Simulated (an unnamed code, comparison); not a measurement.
System: SrTiO₃ (cubic perovskite), space group Pm-3m (No. 221).

Structure:
```yaml
crystal:
  lattice:
    - [3.90528, 0.00000, 0.00000]
    - [0.00000, 3.90528, 0.00000]
    - [0.00000, 0.00000, 3.90528]
  atoms:
    - { symbol: Sr, position: [0.50000, 0.50000, 0.50000] }
    - { symbol: Ti, position: [0.00000, 0.00000, 0.00000] }
    - { symbol: O, position: [0.50000, 0.00000, 0.00000] }
    - { symbol: O, position: [0.00000, 0.50000, 0.00000] }
    - { symbol: O, position: [0.00000, 0.00000, 0.50000] }
```

How it was computed, with the unnamed code: density functional and related methods for the ideal system with static nuclei, beside a published experiment.

```json
{"setting": "measurement temperature", "value": "295 K"}
{"setting": "method", "value": "PBE"}
{"setting": "wave cutoff", "value": "420 eV"}
{"setting": "k mesh", "value": "8x8x8"}
```

The measurement: resonant ultrasound spectroscopy; bulk crystal.

Where a cell is printed it is the start; the values come from the cell relaxed at the level named.

Predict the comparison of calculated and measured values of the elastic constant. The cases: C11; C44; (C11-C12)/2.

The mean deviation, computed less measured, is −2.8 GPa and the mean absolute deviation 4.5 GPa. The largest miss is that of C44: 110.0 computed against 120.8 GPa measured. The values, computed (measured): C11 313.9 (311.6); C44 110.0 (120.8); (C11-C12)/2 107.5 (107.2).

```tsv
value	computed elastic constant (GPa)	measured
C11	313.9	311.6
C44	110.0	120.8
(C11-C12)/2	107.5	107.2
```

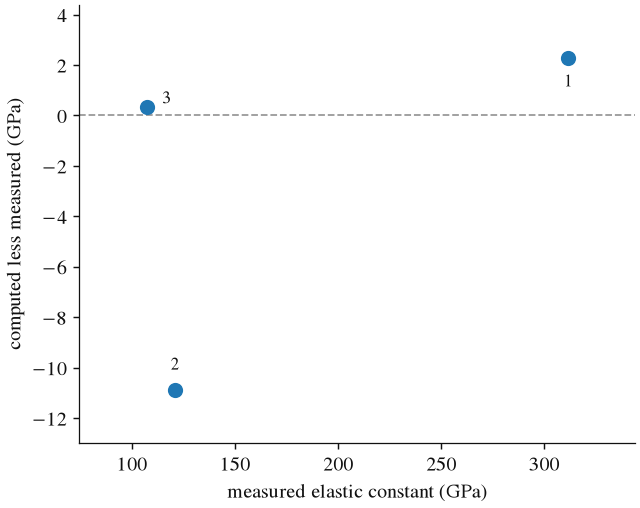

The deviations are plotted against the measured values. Points: 1 = C11; 2 = C44; 3 = (C11-C12)/2.

Keep in mind: about the measurement of C11: sample density about 2% below theoretical; same elastic constant of the cubic phase; adiabatic at 295 K against static, sample about 2% below full density; about the measurement of C44: sample density about 2% below theoretical; same elastic constant of the cubic phase; adiabatic at 295 K against static, sample about 2% below full density; about the measurement of (C11-C12)/2: sample density about 2% below theoretical; same shear constant by the same definition; room temperature against static, sample about 2% below full density.

Notes kept with the whole set of runs made for this paper; some concern runs or levels that aren't shown here:
- Warning in the output of PBE, cutoff lowered to 240 eV elastic on 8×8×8: Warning: basis.ecutwfc = 240 eV is below the records' recommended 420 eV, and the density's cutoff is lower with it unless basis.ecutrho_ratio is high enough to keep the records' density cutoff: compare with a run at a higher cutoff
- Some levels began from another cell of the same structure; their results are brought to the same axes.
- The PBE, cutoff lowered to 240 eV energy-volume fit is poor and is not used.
- The levels marked 'coarse k mesh' or 'cutoff lowered' are unconverged on purpose, to show what the saving costs.
- The runs used are flagged as follows: the cutoff lies below the one recommended for the datasets (PBE, cutoff lowered to 240 eV elastic on 8×8×8).

Timing: 13 of the runs behind this (unnamed code; inputs of 5 atoms) took 3 to 61 s of wall time each (median 15 s), on 1 to 2 threads of various AMD EPYC and Intel Xeon processors. Among them: PBE cell relaxation (3 runs), 3.1 to 19 s each on 1 to 2 threads; PBE elastic-constant run (3 runs), 7.2 to 45 s each on 1 to 2 threads; PBE+U cell relaxation, 17 s on 2 threads; PBE+D3(BJ) cell relaxation, 61 s on one thread. Launch command of the longest: `dft run input.yaml --threads 1 --pin off --max-ram 2560MiB --backend cpu --events-out ev --progress --plain --runs-dir out`. This isn't a like-for-like benchmark. The hosts were shared, so the times are rough. The unnamed code was a development build.
